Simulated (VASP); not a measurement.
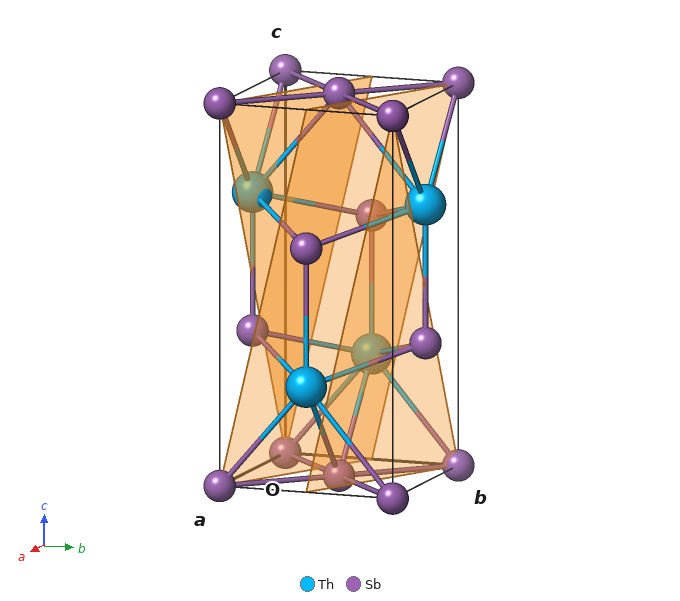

Every member of one family of equally spaced planes, hx + ky + lz = a whole number, that cuts the unit cell is shaded (one member passes through the origin O). Crystal: ThSb2, an entry of the Crystallography Open Database, as set up for an electronic-structure calculation. Geometry calculated from the standardised cell; symmetry tolerance 0.002 Å.

a = 4.353 Å, b = 4.353 Å, c = 9.172 Å, α = 90.00°, β = 90.00°, γ = 90.00°.

Index the planes.

(1 2 −1); the opposite sign names the same planes. The member next to the origin meets the axes a at 1, b at 1/2, c at −1.

What is the spacing?

d = 1.904 Å.

Which atoms of the cell lie in these planes (within 0.03 Å)?

1 of the 4 Sb.

The space group is No. 129, P4/nmm, origin choice 1. How many reflections hkl are equivalent to this one (itself included), and does it occur?

16 reflections are equivalent in the Laue class 4/mmm. The space group allows the reflection.

Cost: the PBE single point behind this (6 atoms in its input) needed 3 min of wall time on one MPI rank of AMD EPYC 7R43 (Zen 3). Command: `mpirun -np 1 vasp_std > vasp.out`. The host was shared with other jobs, which can slow a run.
